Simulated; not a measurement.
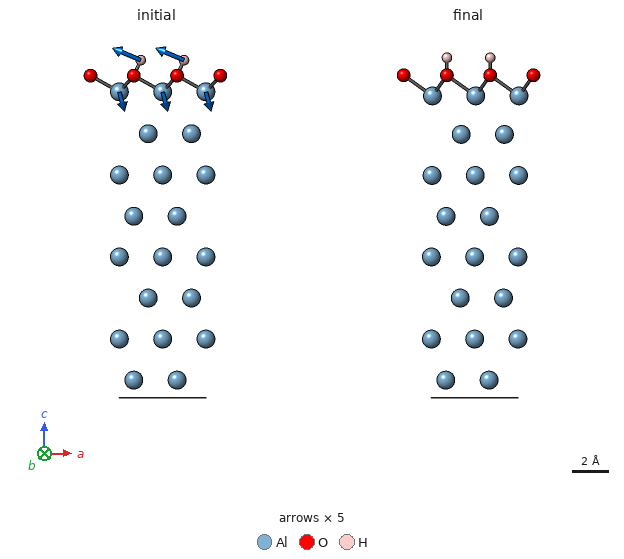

The structure of a slab of composition Al8HO (cut from the P6_3/mmc phase) before (left) and after (right) a constrained relaxation, at one scale. The blue arrows give the displacements, magnified 5 times.

Style: ball-and-stick. Shown: the 2 × 2 repeat of the cell, outlined in the plane, without the vacuum, along the b axis.

Case: OH put at a hollow Al-Al-Al site. The slab is the (0 0 1) face of Al with OH on it. 4 atoms are held fixed.

Computed with an electronic-structure code, DFT PBEsol, scalar-relativistic, plane waves, PAW. Settings: plane-wave cutoff 420 eV; k-point mesh 12 × 12 × 1; occupations gaussian; smearing width 0.1 eV; no spin polarisation; dipole correction; atoms relaxed in a fixed cell; force threshold 0.03 eV/Å; at most 70 steps.

Q: Summarise the run.

A: After 4 accepted moves (5 points after the start) the energy has fallen by 0.705 eV per cell of the calculation. The largest force component left free by the constraints goes from 4.1 to 0.014 eV/Å. 1 step only repeated the SCF at the same geometry. The atom that moves furthest is the H atom (0.36 Å at 67° to the normal (+c side)). By element the largest moves are H 0.36 Å, Al 0.24 Å, O 0.07 Å. The lattice vectors keep their values. Near-neighbour distances that change, for instance: Al–O 1.878 → 2.014 Å, H–O 0.967 → 0.998 Å. Among the angles between lasting bonds that change: Al–O–H 95.2° → 125.5°, O–Al–O 98.1° → 89.6°, Al–O–Al 98.1° → 89.6°.

Limits of the set-up: the cell has an odd number of electrons but was run without spin polarisation; the periodic images lie only 2.8 Å apart, so the values are limited by the cell's size.

Timing: the PBEsol relaxation behind this (10 atoms in its input) needed 3.2 min on 2 threads of Intel Xeon at 2.7 GHz, with a peak memory of 0.77 GiB. Command: `dft run input.yaml --threads 2 --pin off --max-ram 5120MiB --backend cpu --events-out ev --progress --plain --runs-dir out`. The host was shared, and the program was a development build.
